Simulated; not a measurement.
## Band-structure calculation, with input and output: Ti₂Cd (part 1 of 2)

The run: band-structure calculation of Ti₂Cd (3 atoms in the cell). Method and program: DFT, PBE, PAW with the program's default frozen-core files, scalar-relativistic, no spin polarisation.

The structure derives from an entry of the Crystallography Open Database. It belongs to a series of runs on one base structure; here: PAW files in place of LAPW. Figures and captions count atoms from 1; the log counts them from 0 in places.

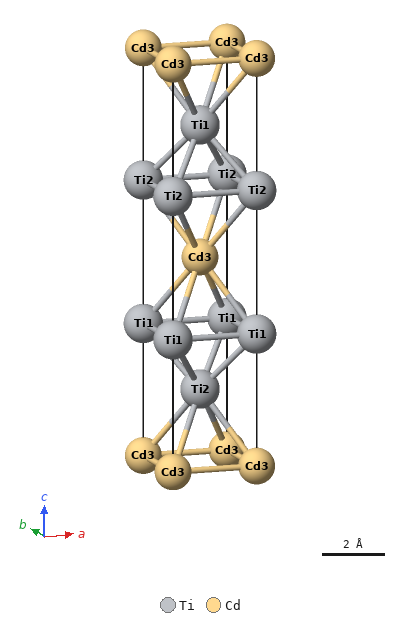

The input geometry (ball-and-stick view of the cell 2 times as large as that of the calculation, set on its symmetry axes, seen slightly off an axis; atoms are numbered from 1 in the order of the input). Near neighbours in the crystal (not all of them lie inside the picture): Ti has 4 Cd at 3.11 Å and 8 Ti at 2.84 to 2.87 Å; Cd has 4 Cd at 2.87 Å and 8 Ti at 3.11 Å.

**Key numbers**

- outcome: converged
- space group (tolerance 0.01 Å): I4/mmm (139)
- electrons treated: 44
- free energy: −13254.0370 eV
- Fermi energy: 14.093 eV
- pressure: 0.30 GPa
- field gradient V_zz (10²¹ V/m²): Ti −0.41, Ti −0.41, Cd −9.95
- electronic character: metal
- largest force (length of the vector): 0.167 eV/Å
- hardware: 1 thread of Arm Neoverse V2, 24 GiB of memory available, shared host
- wall time: 52 s
- peak memory: 0.66 GiB

The program warns: the field gradients leave out spin–orbit coupling.

**The input**
```yaml
crystal:
  lattice:
    - [-1.4325, 1.4325, 6.71]
    - [1.4325, -1.4325, 6.71]
    - [1.4325, 1.4325, -6.71]
  atoms:
    - { symbol: Ti, position: [0.324, 0.324, 0.0] }
    - { symbol: Ti, position: [0.676, 0.676, 0.0] }
    - { symbol: Cd, position: [0.0, 0.0, 0.0] }
kpoints:
  mp_grid: { grid: [16, 16, 16] }
  band_path:
    path:
      - [0.0, 0.0, 0.0]
      - [0.0, 0.0, 0.5]
      - [0.25, 0.25, 0.25]
      - [0.0, 0.5, 0.0]
      - [0.0, 0.0, 0.0]
      - [0.5, 0.5, -0.5]
      - [0.2613942103, 0.7386057897, -0.2613942103]
      - [-0.2613942103, 0.2613942103, 0.2613942103]
      - [0.0, 0.0, 0.0]
    npoints: 14
scf:
  occupations: { method: fermi_dirac, width: 0.08 }
hamiltonian:
  xc: pbe
  pseudopotentials: { kind: paw }
output:
  forces: true
  stress: true
  eigenvalues: true
  efg: { contact_densities: true }
  populations: true
  bader: true
  dos: { projected: true, de: 0.2, e_range: [-14, 8] }
  write_density: true
  write_potential: true
  elf: true
  volumetric_format: npy
```

Command:
```bash
dft run input.yaml --threads 1 --pin off --max-ram 4096MiB --backend cpu --events-out ev --progress --plain --runs-dir out
```

**Log**
```
basis.fft_grid_basis auto: the FFT boxes are laid along the combinations [[1, -1, 0], [0, 1, 0], [1, 0, 1]] of the cell's own vectors, 4.052, 7.009 and 2.865 Å long. The dense box has 30×48×20 points. Along the cell's own vectors, as sized, it would have 48×48×48, 3.84 times as many. Of the 16 symmetry operations that the crystal satisfies within crystal.symmetry.tolerance (time reversal apart; of a slab, those that keep its plane) the dense box along the cell's own vectors carries 16, and the one as laid loses 14 of those. basis.fft_grid_basis: typed keeps the cell's own vectors: state it where this run's energies or levels are differenced outside the engine with another run's, or held beside a run that keeps those vectors. Those combinations have planes normal to reciprocal vector 3, as the cell's own vectors have. Each planar average written beside output.write_density, output.write_potential has a row for each plane of the box: 20. The volumetric files lie along those combinations, not along the cell's own vectors: a cube or XSF file states them, and fields.json those of NumPy files.
Cd: output.efg is read without spin–orbit coupling, which moves field gradients at and beside such atoms by some per cent and up to a factor of two; PAW files take it under magnetization.noncollinear and magnetization.spin_orbit
Engine: dft, aarch64-unknown-linux-gnu
Pseudopotentials: kind: paw
Pseudopotential: Ti, paw, valence charge 12, recommended cutoff 420 eV (normal), Ti.paw
Pseudopotential: Cd, paw, valence charge 20, recommended cutoff 420 eV (normal), Cd.paw
Functional definition: PBE
  parameter kappa = 0.804
  parameter beta = 0.06672455060314922
  exchange = pbe_x(kappa = kappa, mu = beta*pi^2/3)
  correlation = pbe_c(beta = beta)
Crystal: 3 atoms, lattice volume = 55.077 Å³
Basis set: ecut = 420 eV, 1099 PW (Γ), FFT grids on a1−a2, a2, a1+a3, exchange–correlation on 60×96×40 points (8 copies of the dense FFT grid, shifted against one another)
Bands: 27, of which v1, the nominal top of the filled ones, is band 22 counted from 1 (21 counted from 0)
Symmetry: 16 space group operations
Space group: I4/mmm (ITA 139), of the structure as read, at distance tolerance 3.8e-5 Å
k-points: 349 of 4096
Non-local potential: Ti, projectors of the file, l = 0: 3, l = 1: 2, l = 2: 3, l = 3: 1
Non-local potential: Cd, projectors of the file, l = 0: 3, l = 1: 2, l = 2: 2, l = 3: 1
PAW form: soft (Blöchl's): semilocal exchange-correlation on the pseudo side does not see the compensation charge
PAW one-centre angular grid: Ti, 590 points (default); XC on 64 Gauss nodes
PAW one-centre angular grid: Cd, 590 points (default); XC on 64 Gauss nodes
Initial density: superposition of atomic densities (neutral atoms: chi_scale 0, normalization atom), corrected by the library's trained network
Initial wavefunctions: pseudopotential atomic-orbital guess
Functional: x = pbe(κ = 0.804, μ = 0.2195149727645171), c = pbe(β = 0.06672455060314922)
SCF iter   1: F=—  HF=-13254.037978 eV  |F-HF|=—  |Δ(HF+E_count)|=         —  Δρ=4.40e-3  dr2=2.26e-2  ethr=1.77e-3  ⟨swp⟩=3.6  Hψ=31506  notcnv=0
preconditioner: auto → Kerker (q_TF=auto, 2.628 Å⁻¹)  [metal: Δε(μ)=0.001 eV  Ē_g=6.578 eV  σ=0.080 eV  W_gap=0.00  n_scr=20 (ndim 8)  ℏωp=22.4 eV  f_vac=0.000  D(μ)=2.30/eV (n_scr^D=20)]
SCF iter   2: F=—  HF=-13254.037534 eV  |F-HF|=—  |Δ(HF+E_count)|=   4.44e-4  Δρ=2.49e-3  dr2=8.53e-3  ethr=5.14e-5  ⟨swp⟩=1.0  Hψ=12215  notcnv=0
SCF iter   3: F=—  HF=-13254.037080 eV  |F-HF|=—  |Δ(HF+E_count)|=   4.54e-4  Δρ=4.72e-4  dr2=4.98e-4  ethr=1.94e-5  ⟨swp⟩=2.0  Hψ=10760  notcnv=0
SCF iter   4: F=—  HF=-13254.037010 eV  |F-HF|=—  |Δ(HF+E_count)|=   6.99e-5  Δρ=1.75e-4  dr2=2.35e-5  ethr=1.13e-6  ⟨swp⟩=2.0  Hψ=11209  notcnv=0
SCF iter   5: F=—  HF=-13254.036979 eV  |F-HF|=—  |Δ(HF+E_count)|=   3.11e-5  Δρ=4.50e-5  dr2=1.55e-6  ethr=5.33e-8  ⟨swp⟩=2.0  Hψ=12862  notcnv=0
SCF iter   6: F=—  HF=-13254.036979 eV  |F-HF|=—  |Δ(HF+E_count)|=   2.24e-7  Δρ=1.39e-5  dr2=1.35e-7  ethr=3.53e-9  ⟨swp⟩=2.9  Hψ=16547  notcnv=0
SCF iter   7: F=-13254.036979 eV  HF=-13254.036979 eV  |F-HF|=3.52e-9  |Δ(HF+E_count)|=   2.25e-8  Δρ=3.63e-6  dr2=6.61e-9  ethr=2.27e-10  ⟨swp⟩=6.9  Hψ=47619  notcnv=0
SCF 1 converged in 7 iterations: F = -13254.036979 eV  dr2 = 6.61e-9
  greatest PAW one-centre occupation: 1.000 electrons in one spin orbital (limit 2), on the Cd atom at site 2 (counted from 0), in its partial waves of l = 0
```

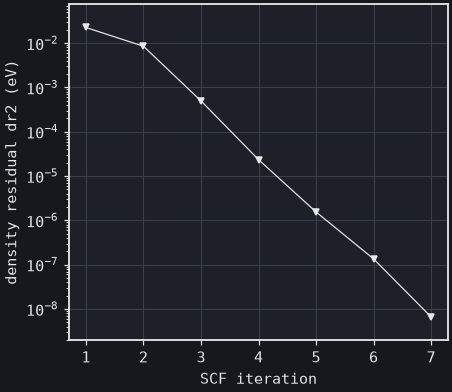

Convergence of the self-consistent field: density residual dr2 against the SCF iteration. The residual falls at every step.

```
NSCF: frozen V_eff on 113 k-points
SCF converged after 7 iterations
Free energy (F): -13254.036979 eV
Harris-Foulkes:  -13254.036979 eV  (|F-HF|=3.52e-9)
Internal energy: -13253.989602 eV  (E = F + TS)
E sigma→0 (E₀):  -13254.013290 eV
Entropy (-TS):   -0.047377 eV (-15.792 meV/atom)
Fermi energy:    14.093315 eV
--- Per-component energies (eV) ---
  E_band       = -697.288991
  E_kinetic    = 1048.836210
  E_local      = -4734.975197  (includes V_loc(G=0)·N_el)
  E_nonlocal   = 47.539645
  E_hartree    = 2142.824203
  E_xc         = -372.770218
  E_vxc        = -467.052513  (∫ρ·V_xc dr)
  E_paw        = -6175.654778  (= ΣΔE_a)
  E_vpaw       = -877.288337  (= ΣTr[D̂ρ^β])
  E_aug_tail   = 0.000244  (compensation charges beyond the density's cutoff)
  E_ewald      = -5209.789710
  E_smearing   = -0.047377  (= −TS)
  E_closure    = 0.000000  (closes the sum)
  Σ components = -13254.036979   (vs F -13254.036979, Δ=0.00e0)
--- Forces (eV/Å), atoms counted from 1 ---
  atom   1  Ti    -0.00000000     0.00000000    -0.16674942
  atom   2  Ti     0.00000000    -0.00000000     0.16674942
  atom   3  Cd     0.00000000     0.00000000     0.00000000
  max |Σ_I F_I| component: 2.78e-17 eV/Å
--- Stress (GPa, compression-positive) ---
        0.317738       0.000000       0.000000
        0.000000       0.317738      -0.000000
        0.000000      -0.000000       0.252932
  P = ⅓ Tr σ = 0.2961 GPa (2.961 kbar)
--- PAW observables at the nuclei: V_zz in 10²¹ V/m², potentials from the cell's mean, atoms counted from 1 ---
  atom   1  Ti V_zz =    -0.414553   η = 0.0000   by run symmetry: allowed
            electrostatic potential = -2532.117735 V   contact ρ = 56789.821035 e/Å³
  atom   2  Ti V_zz =    -0.414553   η = 0.0000   by run symmetry: allowed
            electrostatic potential = -2532.117735 V   contact ρ = 56789.821035 e/Å³
  atom   3  Cd V_zz =    -9.954914   η = 0.0000   by run symmetry: allowed
            electrostatic potential = -7709.745248 V   contact ρ = 1035951.599760 e/Å³
--- Band table (eV; the first three rows and the last of 349) ---
  k-point 0: bands = ["-88.6229", "-49.6536", "-49.6536", "-49.6186", "-42.7422", "-42.6366", "-19.1212", "-18.8144", "-18.8144", "-18.7473", "-18.6678", "-18.6678", "4.4434", "4.8578", "5.8429", "5.8429", "6.1190", "6.5139", "10.4993", "10.8868", "12.6868", "13.4240", "14.1159", "15.5004", "15.5004", "16.0012", "16.7631"]
  k-point 1: bands = ["-88.6226", "-49.6557", "-49.6556", "-49.6183", "-42.7365", "-42.6349", "-19.1156", "-18.8446", "-18.8300", "-18.7281", "-18.6857", "-18.6796", "4.5036", "4.9221", "5.7973", "5.8159", "6.0744", "6.6535", "10.6615", "10.9954", "12.7665", "13.4826", "14.1766", "15.4172", "15.6030", "15.8184", "16.5446"]
  k-point 2: bands = ["-88.6218", "-49.6616", "-49.6614", "-49.6172", "-42.7204", "-42.6301", "-19.1014", "-18.8962", "-18.8742", "-18.7338", "-18.7131", "-18.7074", "4.6810", "5.0848", "5.6800", "5.7396", "5.9352", "7.0929", "11.1185", "11.3081", "12.9934", "13.6439", "14.3475", "15.2030", "15.4833", "15.8253", "16.1820"]
  k-point 348: bands = ["-88.6229", "-49.6536", "-49.6536", "-49.6186", "-42.7420", "-42.6367", "-19.1195", "-18.8143", "-18.8143", "-18.7492", "-18.6679", "-18.6679", "4.4431", "4.8546", "5.8433", "5.8433", "6.1190", "6.9085", "8.7681", "12.1019", "12.7088", "14.0868", "14.2203", "15.4137", "15.4137", "16.0796", "16.7601"]
--- Löwdin populations: 3 sites ---
  site symbol       q [e]
     0     Ti     11.9959
     1     Ti     11.9959
     2     Cd     19.1970
  spilling = 0.018434 (of n_electrons = 44.000000)
--- Bader charges: 3 sites ---
  site symbol  charge [e]  shift [e] shared [e]
     0     Ti      0.3906     0.0000     0.3343
     1     Ti      0.3906     0.0000     0.3343
     2     Cd     -0.6682     0.0000    -0.6686
  maxima off the nuclei: 2, with 0.1130 electrons
  on the straight line to a nucleus their density falls by 9.8e-4 of itself; PAW files or a low cutoff
  can make one that falls by little (a run on other files and one at a higher cutoff tell): if they did, read the shared
  charge, to which what the maxima have on the atom's side is counted
  estimated error of the sums over rays = 5.6e-4 e
```

**File dos.tsv**
```
# E-E_F[eV]	g_bin_mean(E)[states/eV]	N(E)
# format = dft-dos/2
# fermi_ev = 14.093315
# fermi_mp_grid = 16 16 16
# fermi_mp_shift = 0 0 0
# tetrahedron_fermi_ev = 14.126183
# g_bin_mean(E): the states in a bin one row spacing wide, centred on E, divided by that spacing. States that the method places at a single energy (under output.dos.method: tetrahedron, those of a tetrahedron whose four corners have one energy) are counted whole in the row whose bin holds that energy (on the edge of two bins, in the lower row). The sum of g_bin_mean over a run of rows, times the row spacing, is the number of states from half a spacing under the first of them to half a spacing over the last (a plain sum, not the trapezoid rule).
-14.000000	0.000000e0	2.400000e1
-13.800000	0.000000e0	2.400000e1
-13.600000	0.000000e0	2.400000e1
-13.400000	0.000000e0	2.400000e1
-13.200000	0.000000e0	2.400000e1
-13.000000	0.000000e0	2.400000e1
-12.800000	0.000000e0	2.400000e1
-12.600000	0.000000e0	2.400000e1
-12.400000	0.000000e0	2.400000e1
-12.200000	0.000000e0	2.400000e1
-12.000000	0.000000e0	2.400000e1
-11.800000	0.000000e0	2.400000e1
-11.600000	0.000000e0	2.400000e1
-11.400000	0.000000e0	2.400000e1
-11.200000	0.000000e0	2.400000e1
-11.000000	0.000000e0	2.400000e1
-10.800000	0.000000e0	2.400000e1
-10.600000	0.000000e0	2.400000e1
-10.400000	0.000000e0	2.400000e1
-10.200000	0.000000e0	2.400000e1
-10.000000	0.000000e0	2.400000e1
-9.800000	0.000000e0	2.400000e1
-9.600000	7.058794e-1	2.403622e1
-9.400000	2.513416e0	2.434363e1
-9.200000	3.999616e0	2.504712e1
-9.000000	8.539340e0	2.618481e1
```
